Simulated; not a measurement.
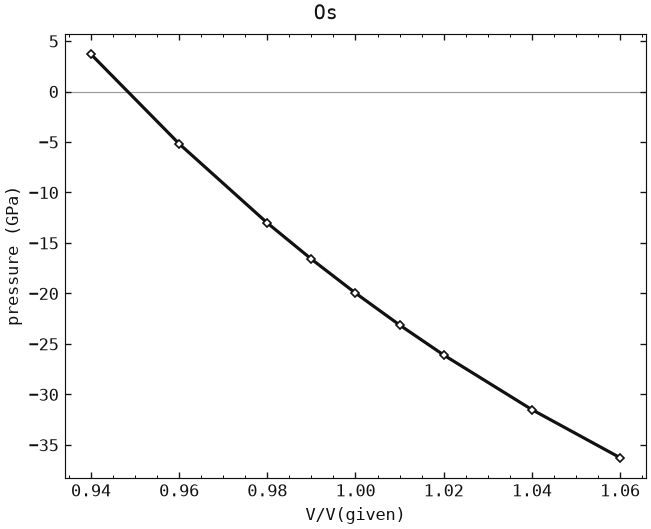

Caption: Pressure against V/V(given) for Os, space group Fm-3m (No. 225).

V(given) is 14.72 Å³/atom.

The pressure falls from 3.7 GPa at V/V(given) 0.94 to −36.3 GPa at 1.06, and changes sign near 0.95. The volume at zero pressure from a fit of the pressures is 13.9 Å³/atom. The bulk modulus from that fit is 425 GPa.

How it was computed, with an electronic-structure code: periodic Kohn-Sham DFT of a crystal at fixed atoms, scaled to the stated factor times the given cell; pressure positive in compression. Level: PBEsol.

method frozen-core PAW; relativity scalar; k mesh 14×14×14; occupations Fermi–Dirac; smearing width 0.03 eV; wave cutoff 420 eV; PAW set soft_2.

Cell as given: a = 2.751 Å, b = 2.751 Å, c = 2.751 Å, α = 60.00°, β = 60.00°, γ = 60.00°; 1 atom.

Limits of the calculation: PAW files made with PBE; cell far from its zero-pressure volume; no spin-orbit coupling on heavy atoms.

Cost: 9 timed runs behind this needed 2.1 to 5.5 s of wall time each (median 2.3 s), on one thread of Arm Neoverse V2. The hosts were shared, so the times are rough. The program was a development build.
